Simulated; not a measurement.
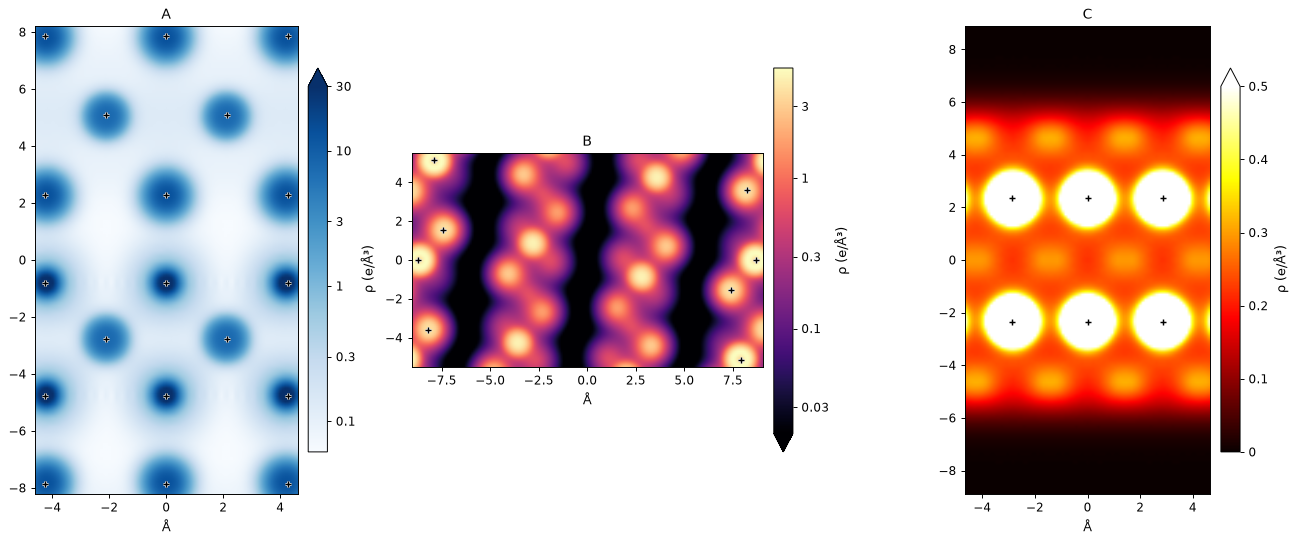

The valence electron density of 3 systems, each on a plane through atoms (crosses mark nuclei in the plane).

Theory: DFT PBE, scalar-relativistic, plane waves, PAW.

System 1: Ta (slab), the (010) plane of the calculation cell, a cut from vacuum to vacuum. Not relaxed (largest force 0.5 eV/Å); computed without spin polarisation.

```yaml
crystal:
  lattice:
    - [2.87439, 0.00000, 0.00000]
    - [-0.95813, 2.71000, 0.00000]
    - [0.00000, 0.00000, 24.38770]
  atoms:
    - { symbol: Ta, position: [0.50000, 0.50000, 0.30753] }
    - { symbol: Ta, position: [0.00000, 0.00000, 0.40377] }
    - { symbol: Ta, position: [0.50000, 0.50000, 0.50000] }
    - { symbol: Ta, position: [0.00000, 0.00000, 0.59623] }
    - { symbol: Ta, position: [0.50000, 0.50000, 0.69247] }
```

System 2: WN₂, the (111) plane of the conventional cell. Space group R-3m.

System 3: GdScGe, the (100) plane of the conventional cell. Space group I4/mmm; a cell that goes back to a database of computed crystals (as listed there, or changed since), not necessarily the ambient phase; spin-polarised.

Which map belongs to which system?

Answer. Panel A is system 3, GdScGe: the plane holds Gd, Ge and Sc. Sc–Ge (2.91 Å): the density is about 0.22 e/Å³ at the midpoint. Panel B is system 2, WN₂: the plane holds W and N. W–N (2.03 Å): the density is about 0.92 e/Å³ at the midpoint. Panel C is system 1, Ta: the plane holds Ta. Ta–Ta (2.87 Å): ρ is about 0.3 e/Å³ halfway.

Wall times: PBE single point (5 atoms), 11 s on 2 threads; PBE cell relaxation (2 runs, 3 to 6 atoms), 50 s to 4.6 min each on 4 to 8 threads. They ran on various Arm Neoverse and Intel Xeon processors. Launch command of the longest: `dft run input.yaml --threads 8 --pin off --max-ram 14336MiB --backend cpu --events-out ev --progress --plain --runs-dir out`. The times give a sense of scale, and aren't a controlled comparison. The hosts were shared with other jobs. The program was a development build.
